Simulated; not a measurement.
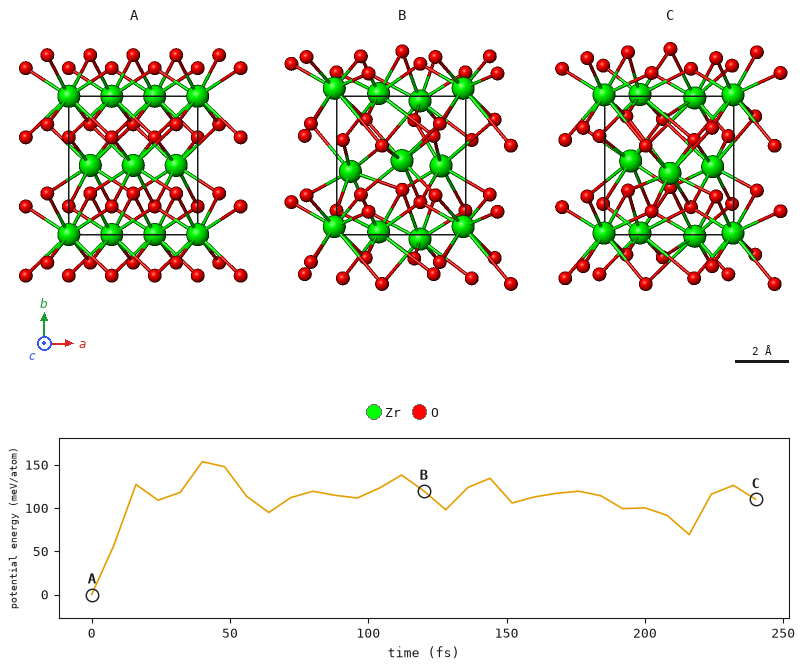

First-principles dynamics of an 18-atom cell of ZrO2 (set up in P4_2/nmc), 240 fs long. Frames (A at 0 fs, B at 120 fs, C at 240 fs) and the history of the run. A ball-and-stick model of the simulation cell, seen along the c axis. Bonds to atoms that aren't drawn are left out.

Theory: DFT PBEsol, scalar-relativistic, plane waves, PAW. Settings: plane-wave cutoff 420 eV; k-point mesh 2 × 2 × 2; Fermi-Dirac smearing 0.155 eV; volume 1.06 times that of the reference cell; constant energy (NVE); velocities drawn for 1800 K; time step 8 fs.

Describe the run.

Root-mean-square distances from the starting positions over the second half, with the common drift of all atoms taken out: O 0.29 Å, Zr 0.22 Å. That is small against the typical shortest distance between atoms in the first frame, about 2.1 Å: the atoms vibrate about their sites and the arrangement holds. Over the second half the temperature averages 964 K (spread ±114 K). The potential energy in the second half lies on average 110 meV per atom above the first frame. The mean pressure there is −4.7 GPa. The total energy moves between 0 and 15 meV per atom from its start, in jumps that begin near 0 fs. That is too much for reliable dynamics. The time step of 8 fs is long for the fastest vibrations here (lightest element oxygen).

Cost: 38 s on 4 threads of Intel(R) Xeon(R) 6975P-C (Granite Rapids) (shared host), peak memory 0.78 GiB.
